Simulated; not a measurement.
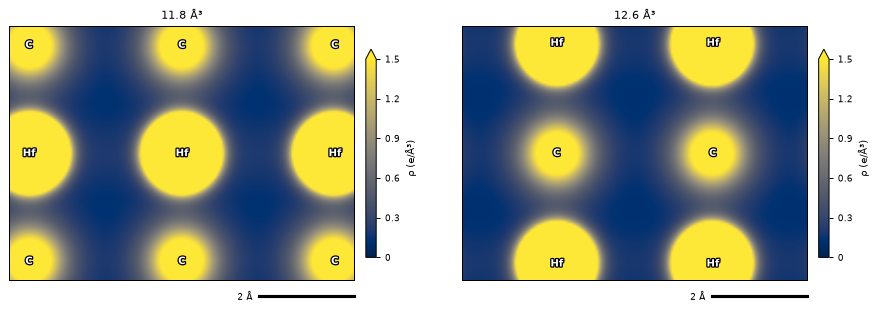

HfC. The valence charge density (pseudo) of cells scaled evenly to different volumes (given per atom above each panel), on the (11̄0) plane of each (indices in the axes of the cell below), at one length scale and on one colour scale.

Method: DFT, PBEsol, PAW with the program's default frozen-core files, scalar-relativistic.

The density is the valence pseudo-density of a PAW calculation; it isn't the true density close to the nuclei.

The largest cell:

```
CELL_PARAMETERS angstrom
0.00000 2.32500 2.32500
2.32500 0.00000 2.32500
2.32500 2.32500 0.00000
ATOMIC_POSITIONS crystal
Hf 0.50000 0.50000 0.50000
C 0.00000 0.00000 0.00000
```

| volume (Å³/atom) | Hf–C contact in the plane (Å) | ρ at its midpoint (e/Å³) | pressure (GPa) | 
| --- | --- | --- | --- |
| 11.81 | 2.278 | 0.548 | 9.0 | 
| 12.32 | 2.309 | ? | ? | 
| 12.57 | 2.325 | 0.496 | −6.6 | 

### Estimate the missing row, and compare with the calculation.

Over the known rows ln ρ falls by 2.12 per Å of Hf–C distance (the line through the two), which gives 0.513 e/Å³ at 2.309 Å; the calculation gives 0.512 e/Å³. For the pressure, a straight line in volume between the neighbouring rows gives −1.5 GPa; the calculation gives −1.9, lower because pressure rises ever faster on compression.

Time and hardware: 3 timed runs behind this (inputs of 2 atoms) took 5 to 14 s of wall time each, on one thread of Arm Neoverse V2. Launch command: `dft run input.yaml --threads 1 --pin off --max-ram 3072MiB --backend cpu --events-out ev --progress --plain --runs-dir out`. The hosts were shared with other jobs. The program was a development build.
